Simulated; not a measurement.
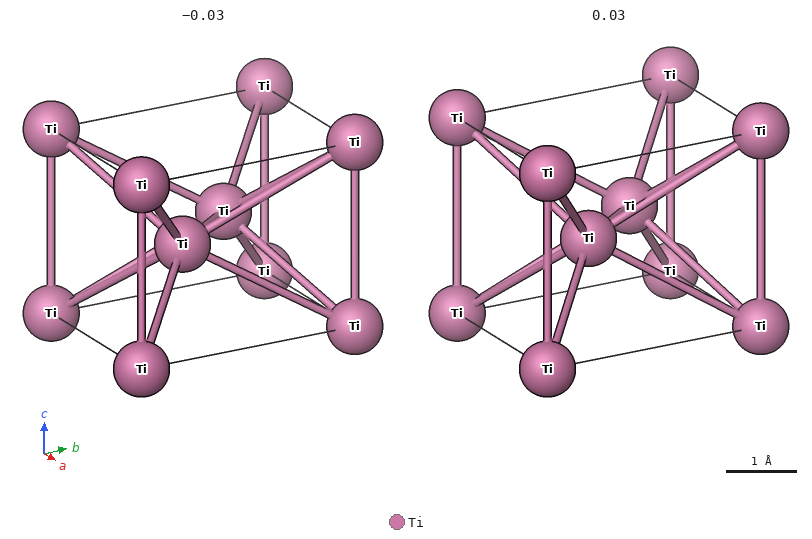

Solid Ti (set up in P6/mmm), under strain along c alone (the other axes held, atoms fixed by symmetry), with energies (extrapolated to zero smearing) counted from the relaxed crystal, which is the row at zero. The picture shows the first and the last member. Style: ball-and-stick. Shown: the cell of the calculation, slightly off an axis.

Computed with an electronic-structure code: DFT PBEsol, scalar-relativistic, plane waves, PAW. Set-up: plane-wave cutoff 420 eV; k-point mesh 12 × 12 × 18; occupations gaussian; smearing width 0.1 eV; no spin polarisation.

```csv
strain,energy (meV/atom),a (Å),c (Å)
−0.03,12.78,4.515,2.715
−0.02,?,?,?
−0.01,1.39,4.515,2.771
0.0,0.00,4.515,2.799
0.01,1.28,4.515,2.827
0.02,5.10,4.515,2.855
0.03,11.30,4.515,2.883
```

Fill in the missing row.

Answer. A parabola through three neighbouring rows (−0.03, −0.01, 0.0) gives, with Lagrange weights, (0.3333)(12.78) + (1.0000)(1.39) + (−0.3333)(0.00) = 5.65 meV/atom. The calculation gives 5.60 meV/atom (a = 4.515 Å, c = 2.743 Å). The estimate is 0.05 meV/atom too high. From the first member to the last: Ti–Ti 2.715 → 2.883 Å, Ti–Ti 2.939 → 2.979 Å.

The whole series:

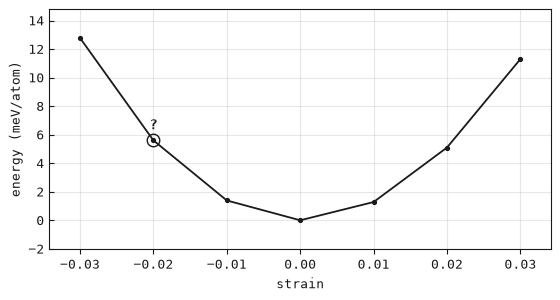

Whether another phase lies lower wasn't checked.

Cost: 7 of the runs behind this (PBEsol single point; inputs of 3 atoms) took 11 to 16 s of wall time each (median 12 s), on one thread of Intel Xeon Platinum 8259CL (Skylake/Cascade Lake). Launch command: `dft run input.yaml --threads 1 --pin off --max-ram 2560MiB --backend cpu --events-out ev --progress --plain --runs-dir out`. The hosts were shared with other jobs. The program was a development build.
